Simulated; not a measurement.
NaMg₈O₈ (charge +1): molecular dynamics (part 2 of 2)

The same run, continued: NaMg₈O₈ (defect cell, 17 atoms in the cell, total charge +1); DFT PBE, scalar-relativistic, plane waves, PAW, PAW set soft_1, no spin polarisation; cutoff 420 eV, 2×2×2 k-mesh, Fermi–Dirac smearing of 0.02 eV. The structure derives from an entry of the Crystallography Open Database. One setting was made poor on purpose. It belongs to a series of runs on one base structure; here: dynamics from the start.

Geometry of the input (Å; fractional positions):
```
0.0000  3.9130  3.9130
3.9130  0.0000  3.9130
3.9130  3.9130  0.0000
Mg 0.0003  0.0004  0.0000
O  0.2428  0.2430  0.2424
Mg 0.0003  0.0004  0.4996
O  0.2428  0.2430  0.7722
Mg 0.0002  0.5002  -0.0001
O  0.2429  0.7727  0.2424
Mg -0.0374  0.5127  0.5124
O  0.2447  0.7522  0.7517
Mg 0.5001  0.0003  -0.0001
O  0.7726  0.2430  0.2424
Mg 0.5126  -0.0373  0.5124
O  0.7521  0.2448  0.7517
Mg 0.5127  0.5128  -0.0378
O  0.7520  0.7521  0.2445
Mg 0.5128  0.5128  0.5126
O  0.7520  0.7521  0.7516
Na 0.3753  0.3754  0.3749
```

## Log, continued
```
md step    59: t =    88.50 fs  T =  1065.6 K  F+E_penalty+E_count = -21432.69339464 eV  E_kin = 2.203764 eV  conserved = -21430.48963033 eV  (2 SCF iters)
md step    60: t =    90.00 fs  T =  1238.1 K  F+E_penalty+E_count = -21433.05245415 eV  E_kin = 2.560550 eV  conserved = -21430.49190384 eV  (2 SCF iters)
md step    61: t =    91.50 fs  T =  1418.3 K  F+E_penalty+E_count = -21433.42088043 eV  E_kin = 2.933291 eV  conserved = -21430.48758976 eV  (2 SCF iters)
md step    62: t =    93.00 fs  T =  1585.1 K  F+E_penalty+E_count = -21433.76347627 eV  E_kin = 3.278255 eV  conserved = -21430.48522104 eV  (2 SCF iters)
md step    63: t =    94.50 fs  T =  1718.9 K  F+E_penalty+E_count = -21434.04139970 eV  E_kin = 3.555055 eV  conserved = -21430.48634423 eV  (2 SCF iters)
md step    64: t =    96.00 fs  T =  1803.4 K  F+E_penalty+E_count = -21434.21775142 eV  E_kin = 3.729644 eV  conserved = -21430.48810698 eV  (2 SCF iters)
md step    65: t =    97.50 fs  T =  1826.8 K  F+E_penalty+E_count = -21434.27068683 eV  E_kin = 3.778127 eV  conserved = -21430.49256031 eV  (2 SCF iters)
md step    66: t =    99.00 fs  T =  1785.2 K  F+E_penalty+E_count = -21434.18814931 eV  E_kin = 3.692138 eV  conserved = -21430.49601086 eV  (2 SCF iters)
md step    67: t =   100.50 fs  T =  1684.7 K  F+E_penalty+E_count = -21433.97653626 eV  E_kin = 3.484228 eV  conserved = -21430.49230829 eV  (2 SCF iters)
md step    68: t =   102.00 fs  T =  1543.0 K  F+E_penalty+E_count = -21433.67629531 eV  E_kin = 3.191130 eV  conserved = -21430.48516557 eV  (2 SCF iters)
md step    69: t =   103.50 fs  T =  1389.0 K  F+E_penalty+E_count = -21433.34779275 eV  E_kin = 2.872602 eV  conserved = -21430.47519079 eV  (2 SCF iters)
md step    70: t =   105.00 fs  T =  1253.2 K  F+E_penalty+E_count = -21433.05458492 eV  E_kin = 2.591725 eV  conserved = -21430.46285996 eV  (2 SCF iters)
md step    71: t =   106.50 fs  T =  1155.6 K  F+E_penalty+E_count = -21432.84910718 eV  E_kin = 2.389891 eV  conserved = -21430.45921667 eV  (2 SCF iters)
SCF 199 converged in 2 iterations: F = -21432.730492 eV  dr2 = 1.57e-3
md step   198: t =   297.00 fs  T =  1218.3 K  F+E_penalty+E_count = -21432.73049235 eV  E_kin = 2.519684 eV  conserved = -21430.21080839 eV  (2 SCF iters)
SCF 200 converged in 2 iterations: F = -21432.756958 eV  dr2 = 2.86e-3
md step   199: t =   298.50 fs  T =  1230.7 K  F+E_penalty+E_count = -21432.75695835 eV  E_kin = 2.545346 eV  conserved = -21430.21161249 eV  (2 SCF iters)
iter 1 solved again at ethr=1.01e-5 eV; its pass at ethr=3.10e-3 eV (dr2=1.37e-2 eV) is discarded
SCF iter   1: F=—  HF=-21432.815129 eV  |F-HF|=—  |Δ(HF+E_count)|=         —  Δρ=4.53e-3  dr2=1.51e-2  ethr=1.01e-5  ⟨swp⟩=3.9  Hψ=3461  notcnv=0
preconditioner: auto → Resta (q_TF=auto, 2.786 Å⁻¹)  ε∞=3.1  [insulator: Δε(μ)=6.049 eV  Ē_g=19.518 eV  σ=0.020 eV  W_gap=1.00  n_scr=58 (ndim 8)  ℏωp=28.4 eV  f_vac=0.000  D(μ)=0.00/eV (n_scr^D=0)  ε∞_Penn≈3.1]
SCF iter   2: F=-21432.810287 eV  HF=-21432.811885 eV  |F-HF|=1.60e-3  |Δ(HF+E_count)|=   3.24e-3  Δρ=2.27e-3  dr2=3.75e-3  ethr=1.01e-5  ⟨swp⟩=3.0  Hψ=1688  notcnv=0
SCF 201 converged in 2 iterations: F = -21432.810287 eV  dr2 = 3.75e-3
md step   200: t =   300.00 fs  T =  1256.7 K  F+E_penalty+E_count = -21432.81028655 eV  E_kin = 2.599146 eV  conserved = -21430.21114077 eV  (2 SCF iters)
```

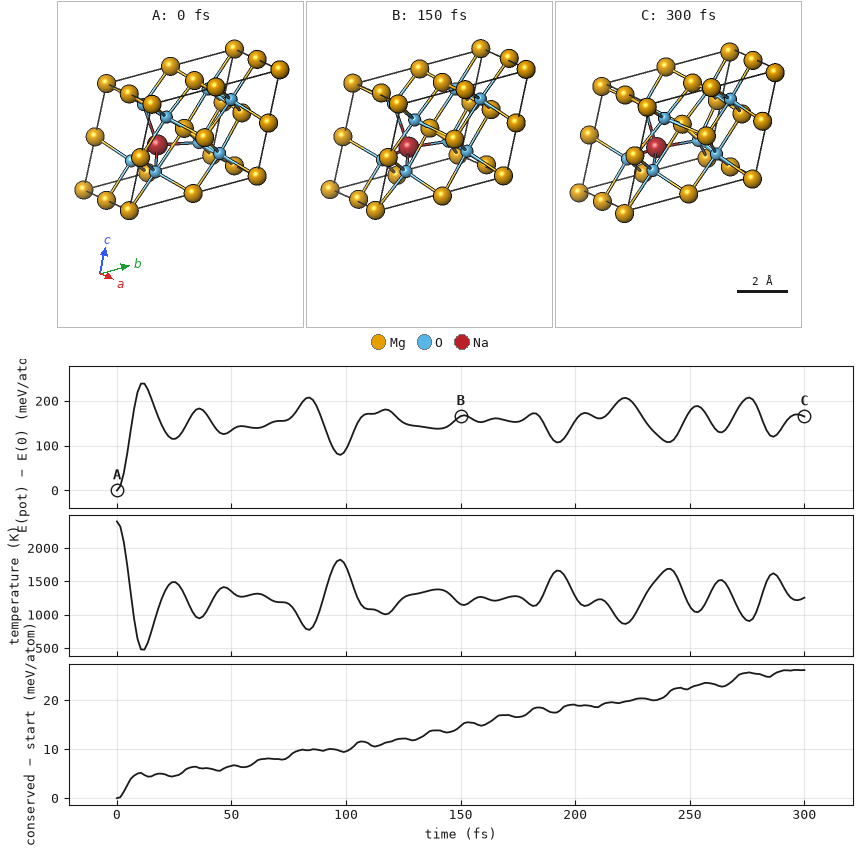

Fig. 1: Frames of the molecular dynamics (ball-and-stick, reduced simulation cell, seen slightly off an axis) above the curves, on which the letters mark them. The trajectory kept here has 201 frames over 300 fs. The temperature starts at 2400 K, ranges from 477 to 2400 K and averages 1272 K over the second half. The potential energy ends 165.3 meV/atom above its first value. The conserved quantity stays within 26 meV/atom. With the common drift removed, the root-mean-square displacement is 0.13 Å.

```
SCF converged after 2 iterations
Free energy (F): -21432.810287 eV
Harris-Foulkes:  -21432.811885 eV  (|F-HF|=1.60e-3)
Internal energy: -21432.810287 eV  (E = F + TS)
E sigma→0 (E₀):  -21432.810287 eV
Fermi energy:    15.839908 eV
--- Per-component energies (eV) ---
  E_band       = -1970.423692
  E_kinetic    = 2135.981336
  E_local      = -13381.039531  (includes V_loc(G=0)·N_el)
  E_nonlocal   = 2265.691174
  E_hartree    = 4435.919335
  E_xc         = -859.098346
  E_vxc        = -1102.766366  (∫ρ·V_xc dr)
  E_paw        = -3993.082165  (= ΣΔE_a)
  E_vpaw       = -760.248707  (= ΣTr[D̂ρ^β])
  E_aug_tail   = 0.005505  (compensation charges beyond the density's cutoff)
  E_ewald      = -12037.187595
  E_smearing   = -0.000000  (= −TS)
  E_closure    = 0.000000  (closes the sum)
  E_deformation_potential = 24.709538  (in the stress; not in F)
  Σ components = -21432.810287   (vs F -21432.810287, Δ=0.00e0)
--- Forces (eV/Å), atoms counted from 1 ---
  atom   1  Mg     4.74123325     0.47570851     0.03197967
  atom   2  O     -0.35080622    -0.95444370     1.87554950
  atom   3  Mg     2.23841911    -2.18258847     3.98887579
  atom   4  O     -1.44914944    -0.51207641    -1.05191480
  atom   5  Mg     3.00030341     1.40154633    -0.21216058
  atom   6  O     -2.12479564    -1.65690427    -1.53034748
  atom   7  Mg    -4.15776149    -0.91064628    -1.18316725
  atom   8  O     -0.85147906     2.78982983    -1.06231641
  atom   9  Mg     2.99363219     1.19246975     1.71467139
  atom  10  O     -1.74902813    -0.96935962    -0.61893180
  atom  11  Mg    -1.26934897    -1.00212609    -0.52991999
  atom  12  O      1.49664910    -1.80092103    -0.71610826
  atom  13  Mg     0.56656430     1.55344811    -1.37239290
  atom  14  O      0.32167609     1.83413592     0.76752160
  atom  15  Mg    -3.59091291     0.64929557     1.89883619
  atom  16  O     -0.15772231     1.27261463    -1.92785332
  atom  17  Na     0.32676754    -1.18793290    -0.10137903
  max |Σ_I F_I| component: 2.91e-2 eV/Å
--- MD trajectory: 200 steps, t = 0.0 → 300.0 fs ---
  final state: T = 1256.7 K   F+E_penalty+E_count = -21432.81028655 eV   E_kin = 2.599146 eV
  conserved energy: peak-to-peak 4.455e-1 eV (2.620e-2 eV/atom) over 300.0 fs
```

## Trajectory as extended XYZ (Å, eV, eV/Å), 6 of the 201 frames kept, from step=0 to step=200
```
17
Lattice="0.0000 3.9130 3.9130 3.9130 0.0000 3.9130 3.9130 3.9130 0.0000" Properties=species:S:1:pos:R:3:forces:R:3 step=0 time_fs=0.0 energy=-21435.61985 temperature=2400.0
Mg    0.0019    0.0015    0.0031   -0.0202  -0.0204  -0.0198
O     1.8992    1.8987    1.9009   -0.0289  -0.0279  -0.0319
Mg    1.9566    1.9562    0.0027    0.0181   0.0179  -0.0170
O     3.9724    3.9718    1.9010    0.0237   0.0247  -0.0314
Mg    1.9571    0.0005    1.9583    0.0143  -0.0139   0.0144
O     3.9723    1.8989    3.9740    0.0231  -0.0267   0.0195
Mg    4.0115    1.8587    1.8599   -0.0418   0.0486   0.0572
O     5.8848    3.8991    3.9010   -0.0213   0.0213   0.0211
Mg    0.0011    1.9566    1.9582   -0.0148   0.0152   0.0155
O     1.8994    3.9718    3.9740   -0.0278   0.0243   0.0197
Mg    1.8592    4.0111    1.8600    0.0488  -0.0422   0.0553
O     3.8995    5.8844    3.9009    0.0214  -0.0214   0.0213
Mg    1.8586    1.8583    4.0128    0.0566   0.0544  -0.0401
O     3.8999    3.8995    5.8858    0.0209   0.0209  -0.0208
Mg    4.0124    4.0121    4.0132   -0.0529  -0.0552  -0.0453
O     5.8840    5.8836    5.8854   -0.0205  -0.0205  -0.0204
Na    2.9358    2.9352    2.9374    0.0010   0.0009   0.0029
17
Lattice="0.0000 3.9130 3.9130 3.9130 0.0000 3.9130 3.9130 3.9130 0.0000" Properties=species:S:1:pos:R:3:forces:R:3 step=40 time_fs=60.0 energy=-21433.24726 temperature=1312.3
Mg    0.0652    0.0798    0.1366   -1.3136  -1.8505  -5.3966
O     1.9102    1.8874    1.8068   -0.7115   0.1605   1.3022
Mg    1.9553    1.8741   -0.0355    0.6022   1.2033   1.3195
O     3.8995    3.9874    1.8908    2.9104   1.6975  -0.0380
Mg    1.9191   -0.0677    1.9551    1.7083   2.0980   0.4593
O     3.9039    1.9350    3.9107    0.0652   0.2025   1.0848
Mg    3.9615    2.0095    1.8786    0.6033  -4.7330  -1.2346
O     5.8876    3.8637    3.8178    1.0366   0.6291   0.9108
Mg   -0.0464    1.9419    1.9605    1.7168   1.9638   1.3760
O     1.8744    3.9686    4.0048    0.7960  -1.5933   0.0344
Mg    1.9996    4.0090    1.7423   -4.9527   0.6098  -0.2912
O     3.9210    5.7769    3.9500    0.4577   1.4996  -1.2156
Mg    1.9254    1.8889    4.1167   -1.4577  -0.3317  -1.9754
O     3.9151    3.9367    5.8778    0.5536  -0.6024   1.1056
Mg    4.0655    3.9007    4.0454   -0.4944   1.4199   0.7474
O     5.8006    5.8537    5.9910    1.4022   0.0472  -2.3110
Na    2.8770    3.0233    2.8494   -2.9461  -2.3554   4.1022
17
Lattice="0.0000 3.9130 3.9130 3.9130 0.0000 3.9130 3.9130 3.9130 0.0000" Properties=species:S:1:pos:R:3:forces:R:3 step=80 time_fs=120.0 energy=-21432.65209 temperature=1060.5
Mg   -0.0065   -0.0872    0.0929   -0.8193   3.0528  -1.2536
O     1.8129    1.8796    1.8658    1.1192  -0.1360   2.0220
Mg    1.9711    2.1053    0.0835   -0.6144  -2.9494  -1.6805
O     3.9425    3.8961    1.9375    1.4305   2.0388  -0.1453
Mg    2.0565   -0.0849    1.9006   -2.0562   3.1391   0.5215
O     3.9849    1.7703    3.7640    2.5396  -2.1241   4.9704
Mg    4.1138    1.9105    1.8826   -1.4455  -1.1070  -0.6676
O     5.8367    3.9236    3.9866    1.3436   1.0874  -1.0760
Mg   -0.0995    1.9590    1.8024    2.7407  -2.3315   1.0142
O     1.8033    4.0316    3.8453    3.3382  -1.1288   1.8716
Mg    1.7910    4.0091    1.9556    2.3600  -0.5287   0.1963
O     3.8781    5.9933    3.8846    0.2775  -3.6499   0.4326
Mg    1.8366    1.8942    3.9990   -0.3946  -0.6590  -1.1817
O     3.9326    3.7840    5.9078   -1.7539   2.4024  -0.9645
Mg    4.0692    4.1291    4.0822   -2.9047  -0.6608  -2.6444
O     5.9206    5.8958    5.8651   -0.4646  -0.5330  -0.1323
Na    2.9968    2.8377    2.9846   -4.6832   4.0979  -1.3003
17
Lattice="0.0000 3.9130 3.9130 3.9130 0.0000 3.9130 3.9130 3.9130 0.0000" Properties=species:S:1:pos:R:3:forces:R:3 step=120 time_fs=180.0 energy=-21432.75811 temperature=1161.2
Mg   -0.0450    0.0500   -0.0063    1.2591  -1.4057   1.6256
O     1.9050    1.7807    1.8350   -0.3263   2.8909   0.3784
Mg    1.9988    1.8705    0.0159   -1.0844   1.4620  -1.7057
O     3.8957    4.0110    1.9012    0.3682  -1.0154   0.6857
Mg    1.9774   -0.0258    1.8060   -1.6561  -0.7607   5.3694
O     3.8096    1.8540    3.9478    4.3559   1.7459   2.0189
Mg    3.9351    1.8588    1.8149    1.3919   2.3230   0.8413
O     5.9680    3.9682    3.7895   -2.6994  -1.9475   1.4667
Mg   -0.0333    2.0785    1.9931    0.8435  -2.6569  -0.5345
O     1.8621    3.9166    4.0183    0.0823   0.7394  -2.6050
Mg    1.9039    3.9564    1.8240    0.5395   1.4922  -0.5598
O     3.9870    5.8721    3.8551   -0.9106   0.1723   1.0850
Mg    1.9472    1.9192    4.0634   -2.6186  -2.3028   0.9744
O     3.9478    4.0000    6.0034    0.0927  -2.2657  -2.2452
Mg    4.1111    4.0226    4.1817   -0.9015  -1.4189  -4.6642
O     5.8728    5.8455    5.9226   -0.6882   0.4778   0.0624
Na    2.8352    2.8971    2.9462    1.9987   2.4252  -2.2014
17
Lattice="0.0000 3.9130 3.9130 3.9130 0.0000 3.9130 3.9130 3.9130 0.0000" Properties=species:S:1:pos:R:3:forces:R:3 step=160 time_fs=240.0 energy=-21433.78259 temperature=1685.3
Mg   -0.0160    0.0013   -0.0070    0.4670  -0.1945   0.4364
O     1.8373    1.8283    1.8932    0.0168  -0.2857  -0.2138
Mg    1.8849    1.9541    0.0440    1.3628  -0.2374  -0.0610
O     4.0888    4.0022    1.9432   -2.4852  -0.7190  -1.1781
Mg    1.9047   -0.0568    2.0521    3.7730   0.7457  -0.8194
O     3.9209    1.8875    3.9042   -0.6259   1.0059  -0.4550
Mg    4.0822    1.9108    1.8433   -1.8978  -2.1214  -0.4308
O     5.8664    3.9247    3.9559    0.5678   0.0467   0.7671
Mg   -0.0567    1.8913    1.8830    0.3792   1.8733   1.2463
O     2.0736    3.9022    4.0005   -2.2991   1.5378   1.0619
Mg    1.8999    4.0157    1.9641   -3.3765   2.7603  -3.3002
O     3.8877    5.9231    3.8820   -0.0462  -0.4348   0.4562
Mg    1.8921    1.9865    3.9620   -0.9349  -2.4865   1.1068
O     3.9775    3.8532    5.9443   -1.2901   0.6545  -0.8187
Mg    4.0114    4.0249    4.0565   -0.2636  -0.2900   0.0585
O     5.8159    5.8388    5.9178    2.8265   0.7680  -0.3005
Na    2.8858    2.9612    2.7180    3.8296  -2.6592   2.4418
17
Lattice="0.0000 3.9130 3.9130 3.9130 0.0000 3.9130 3.9130 3.9130 0.0000" Properties=species:S:1:pos:R:3:forces:R:3 step=200 time_fs=300.0 energy=-21432.81029 temperature=1256.7
Mg   -0.1537    0.0157   -0.0198    4.7412   0.4757   0.0320
O     1.9271    1.9595    1.8119   -0.3508  -0.9544   1.8755
Mg    1.9360    2.0316   -0.1456    2.2384  -2.1826   3.9889
O     4.0131    3.9595    2.0103   -1.4491  -0.5121  -1.0519
Mg    1.8886    0.0008    1.8833    3.0003   1.4015  -0.2122
O     4.0721    1.9740    4.0006   -2.1248  -1.6569  -1.5303
Mg    4.1558    1.8879    1.9683   -4.1578  -0.9106  -1.1832
O     5.9233    3.8247    3.9710   -0.8515   2.7898  -1.0623
Mg   -0.0738    1.9085    1.8856    2.9936   1.1925   1.7147
O     1.9321    4.0955    3.9764   -1.7490  -0.9694  -0.6189
Mg    1.8747    3.9613    1.9474   -1.2693  -1.0021  -0.5299
O     3.8596    5.9768    3.9779    1.4966  -1.8009  -0.7161
Mg    1.7841    1.7744    4.0398    0.5666   1.5534  -1.3724
O     3.8681    3.8276    5.8202    0.3217   1.8341   0.7675
Mg    4.1595    4.0223    3.9218   -3.5909   0.6493   1.8988
O     5.9357    5.7991    5.8874   -0.1577   1.2726  -1.9279
Na    2.8752    2.9150    3.0432    0.3268  -1.1879  -0.1014
```

Run time: the PBE dynamics run behind this (17 atoms in its input) took 6.3 min on one thread of Arm Neoverse V2, with a peak memory of 0.43 GiB. The command was `dft run input.yaml --threads 1 --pin off --max-ram 3072MiB --backend cpu --events-out ev --progress --plain --runs-dir out`. The host was shared, and the program was a development build.
